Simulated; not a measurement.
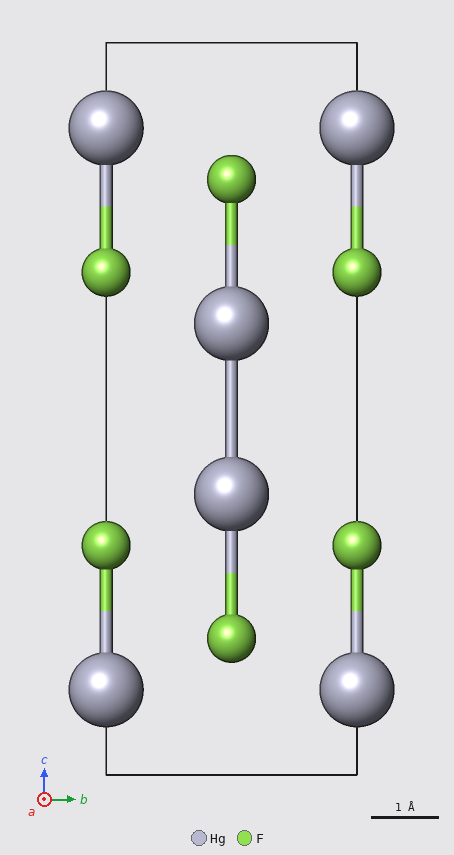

Shown here is a ball-and-stick view of the crystal, taken along the a axis. The parallelepiped is the conventional unit cell.

The lattice constants are a = 3.75 Å, b = 3.75 Å, c = 10.94 Å, α = 90.00°, β = 90.00°, γ = 90.00°.

The composition is HgF.

> What kind of lattice is this?

Body-centred tetragonal.

> To which atoms is each Hg bonded?

Each Hg has one F and one Hg in a nearly linear arrangement (about 2.2 Å to F, 2.5 Å to Hg).

> What is F bonded to?

Each F has one Hg at about 2.2 Å.

> Is the bonded network molecular, chain-like, layered or three-dimensional?

The bonds build separate Hg2F2 groups.

Starting structure: a structure as deposited in the Crystallography Open Database. Earlier steps of the study may have refined or changed the cell and positions. An electronic-structure calculation with the program was run on it.

Timing: the run behind this (4 atoms in its input, 3 SCF iterations) took 3.3 min of wall time on one thread (processor not recorded). The program was a development build.
